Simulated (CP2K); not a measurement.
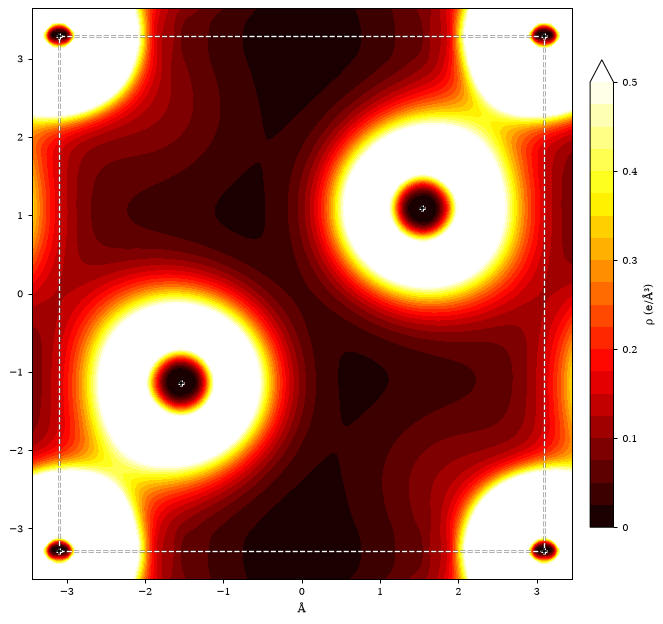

The valence pseudo-density on a plane through atoms (crosses mark nuclei in the plane).

Theory: CP2K, Kohn-Sham DFT of a periodic cell, PBE, GTH-PBE with UZH-TZVP basis.

Candidates:
A. SnP, a = 3.84 Å, b = 3.84 Å, c = 6.07 Å, α = 90.00°, β = 90.00°, γ = 90.00°. Space group I4mm; a cell that goes back to a database of computed crystals (as listed there, or changed since), not necessarily the ambient phase; computed pressure about 3 GPa in this cell.
B. ZrSe2, a = 3.80 Å, b = 3.80 Å, c = 6.19 Å, α = 90.00°, β = 90.00°, γ = 120.00°. Space group P1; changed on purpose from its base cell (atoms moved at random by about 0.05 A); not relaxed (largest force 0.3 eV/Å); computed pressure about 2 GPa in this cell.
C. CdTe, a = 4.63 Å, b = 4.63 Å, c = 7.60 Å, α = 90.00°, β = 90.00°, γ = 120.00°. Space group P1; a structure from a database of computed crystals, not necessarily the ambient phase; changed on purpose from its base cell (atoms moved at random by about 0.05 A).

Which candidate gave the map?

Candidate B: ZrSe2 on the (110) plane of the conventional cell, which holds Zr and Se. Zr–Se (2.66 Å): ρ at the midpoint is about 0.41 e/Å³. Zr–Se (2.69 Å): ρ is about 0.38 e/Å³ halfway.

Run times: 3 timed runs behind this (PBE single point; inputs of 2 to 4 atoms) needed 32 to 69 s of wall time each, on one thread of Arm Neoverse V1 or Intel Xeon Platinum 8488C (Sapphire Rapids). Launch command of the longest: `OMP_NUM_THREADS=1 cp2k.psmp -i zrse2_scf.inp -o zrse2_scf.out`. The hosts were shared with other jobs.
